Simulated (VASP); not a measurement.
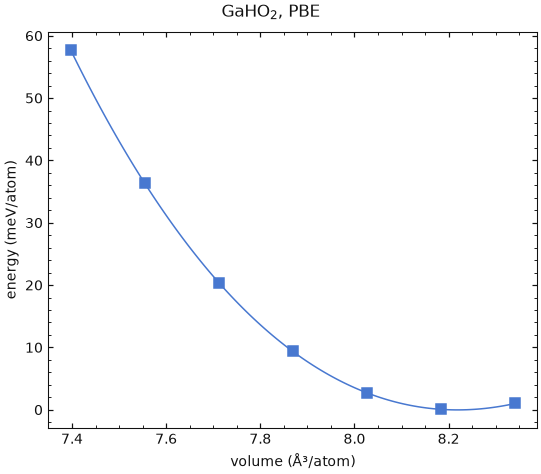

The picture above shows the energy against volume for GaHO₂, space group Pmn2_1 (No. 31).

The given structure:
```xyz
8
Lattice="2.9647 0.0000 0.0000 0.0000 4.3336 0.0000 0.0000 0.0000 4.9001" Properties=species:S:1:pos:R:3 pbc="T T T"
Ga    0.0000    3.3596    0.0061
Ga    1.4823    0.9740    2.4562
O     1.4823    0.0381    4.1663
O     0.0000    4.2954    1.7163
O     1.4823    2.1453    0.7009
O     0.0000    2.1883    3.1510
H     0.0000    3.0115    2.5419
H     1.4823    1.3220    0.0919
```

How it was computed, with VASP 6.6.1: plane-wave DFT, no spin polarisation; energies at scaled volumes of the given cell, shape and fractions fixed, counted from the fit's minimum, third-order Birch-Murnaghan fit. Level: PBE.

k mesh 9×6×6; occupations Fermi–Dirac; smearing width 0.05 eV; potentials VASP PAW PBE potentials, recommended; wave cutoff 520 eV.

From this curve and the settings, what does the calculation give for the pressure at the same points?

The pressure falls from 24.37 GPa at volume 7.3970 Å³/atom to −2.97 GPa at 8.3414 Å³/atom, and changes sign near 8.21 Å³/atom.

```csv
volume (Å³/atom),pressure (GPa)
7.3970,24.37
7.5544,18.55
7.7118,13.31
7.8692,8.59
8.0266,4.33
8.1840,0.49
8.3414,-2.97
```

Keep in mind: the atomic fractions, and in a volume scan the shape, are frozen while scaling, which makes layered, chain and framework solids too stiff.

Wall-clock times with 8 atoms in the input: PBE single point, 71 s; PBE equation of state (7 runs), 68 s to 8.4 min each. They ran on one MPI rank of Intel Xeon 6975P-C (Granite Rapids). Launch command: `mpirun -np 1 vasp_std > vasp.out`. The times give a sense of scale, and aren't a controlled comparison. The hosts were shared, so the times are rough.
